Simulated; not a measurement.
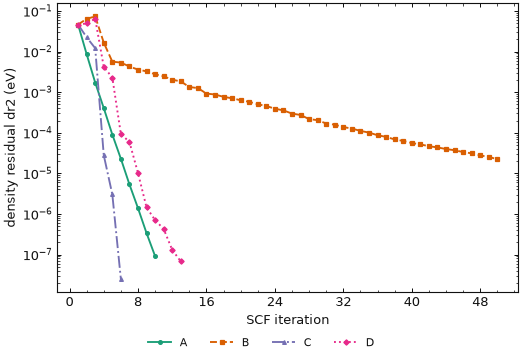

Several SCF runs on one cell, each with SCF settings of its own.
The run: SiO2 (P6_222, 9 atoms in the cell), by the program, DFT, r2SCAN, PAW, plane waves, scalar-relativistic; cutoff 500 eV, 4×4×4 k-mesh, Gaussian smearing of 0.1 eV.
All start from atomic densities corrected by a trained network.
Iteration limit: 50.

A: linear mixing, beta 0.5, no preconditioner
B: Anderson, beta 0.02, history 2, no preconditioner
C: Broyden, beta 0.9, history 16, no preconditioner
D: Broyden, beta 0.1, history 3, no preconditioner

How did each run end?

Answer. Run C converged in 6 iterations. Run A converged in 10 iterations. Run D converged in 13 iterations. Run B stopped unconverged after 50 (slow but unfinished convergence).

Which is quickest by iteration count?

Answer. Run C (Broyden, beta 0.9, history 16, no preconditioner), with 6 against 10 for the next.

The converged runs agree in energy within 1 meV per atom.

Time and hardware: 4 timed runs behind this (inputs of 9 atoms; 1 unconverged or failed) lasted 5.3 to 23 s of wall time each, on 2 threads of Arm Neoverse V2. The hosts were shared, and the program was a development build.
